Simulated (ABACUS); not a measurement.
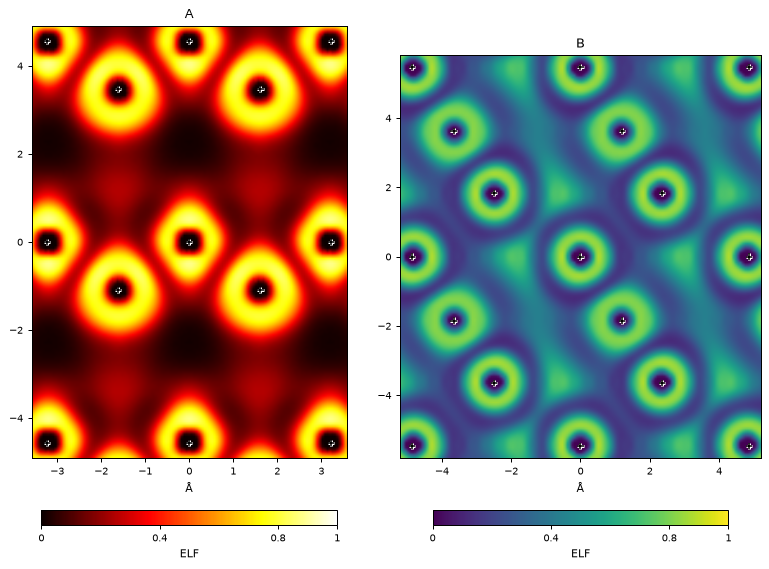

The electron localisation function of 2 systems, each on a plane through atoms (crosses mark nuclei in the plane).

Level of theory: Kohn-Sham DFT of a periodic cell, PBE, PseudoDojo NC SR 0.4.1 PBE standard (ABACUS 3.10.1).

System 1: Nb2N, the (110) plane of the conventional cell. Space group P1; a structure from a database of computed crystals, not necessarily the ambient phase; changed on purpose from its base cell (atoms moved at random by about 0.05 A); not relaxed (largest force 0.5 eV/Å).

System 2: RuN, the (101̄) plane of the conventional cell. Space group Cm; a structure from a database of computed crystals, not necessarily the ambient phase; changed on purpose from its base cell (atoms moved at random by about 0.05 A); not relaxed (largest force 0.5 eV/Å); computed pressure about −2 GPa in this cell.

```cif
data_structure
_symmetry_space_group_name_H-M 'P 1'
_symmetry_Int_Tables_number 1
_cell_length_a 5.5901
_cell_length_b 3.2274
_cell_length_c 3.2274
_cell_angle_alpha 90.000
_cell_angle_beta 125.264
_cell_angle_gamma 90.000
_cell_volume 47.54
loop_
_atom_site_label
_atom_site_type_symbol
_atom_site_fract_x
_atom_site_fract_y
_atom_site_fract_z
_atom_site_occupancy
Ru1 Ru 0.48410 0.50000 0.98736 1
Ru2 Ru 0.98410 0.00000 0.98736 1
N1 N 0.24329 0.00072 0.75348 1
N2 N 0.74329 0.50072 0.75348 1
```

Question: Which map belongs to which system?

Answer: Panel A is system 2, RuN: the plane holds Ru and N. Ru–N (1.95 Å): the ELF peaks at about 0.85 in the valence shell of N, 0.6 Å from its nucleus, and is about 0.30 at the midpoint. Panel B is system 1, Nb2N: the plane holds Nb and N. Nb–N (2.14 Å): the ELF peaks at about 0.80 in the valence shell of N, 0.6 Å from its nucleus, and drops to about 0.20 between the two atoms: no shared electron pair shows on this line.

Timing: of two timed runs behind this (PBE single point; inputs of 2 to 3 atoms), the shorter took 2.3 min of wall time and the longer 2.6 min, on 4 MPI ranks of AMD EPYC 7R43 (Zen 3) or Intel Xeon Platinum 8375C (Ice Lake). Launch command: `OMP_NUM_THREADS=1 mpirun -np 4 abacus > log`. The hosts were shared with other jobs.
